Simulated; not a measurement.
The structure in question:

```
CELL_PARAMETERS angstrom
3.41533 0.00000 0.00000
0.00000 3.41533 0.00000
0.00000 0.00000 3.58609
ATOMIC_POSITIONS crystal
Li 0.00000 0.00000 0.00000
Mg 0.50000 0.50000 0.50000
```

**What would you see if this were drawn?**

The stoichiometry is LiMg. Symmetry: P4/mmm (No. 123), primitive tetragonal lattice. One cell contains 1 Li, 1 Mg, 2 atoms in all.

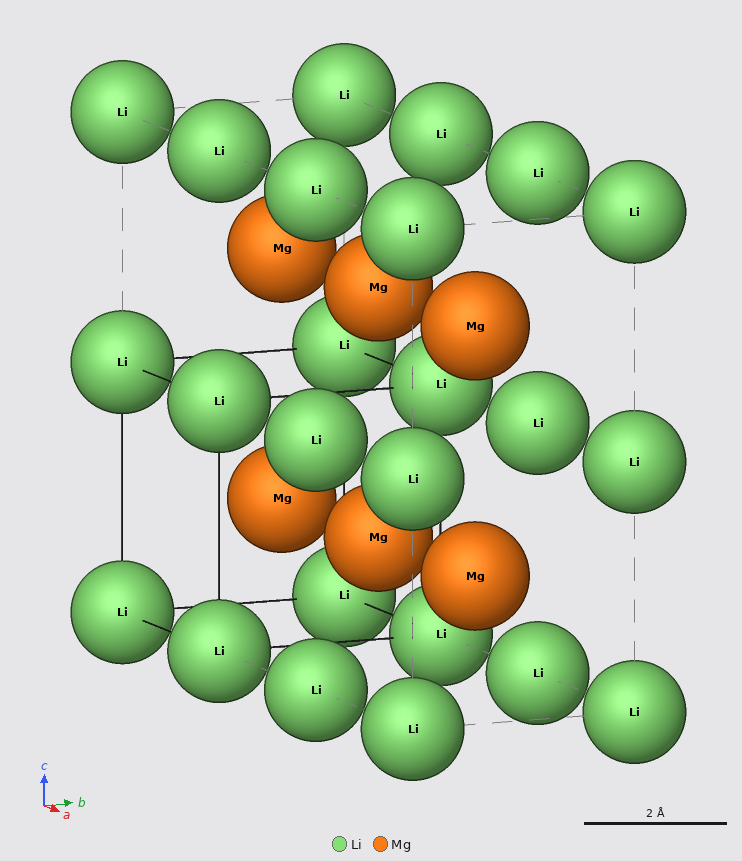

Shown here is a spheres-only view of the crystal, taken slightly off an axis. Solid lines give the conventional unit cell, repeated here 3×1×2 times. Colours: lithium green, magnesium orange.

Starting structure: a structure listed in the Materials Project. The cell was then strained or its atoms displaced on purpose. A calculation with the program used it as input.

Run time: the PBEsol single point behind this (2 atoms in its input) took 5 s of wall time on one thread (processor not recorded). The program was a development build.
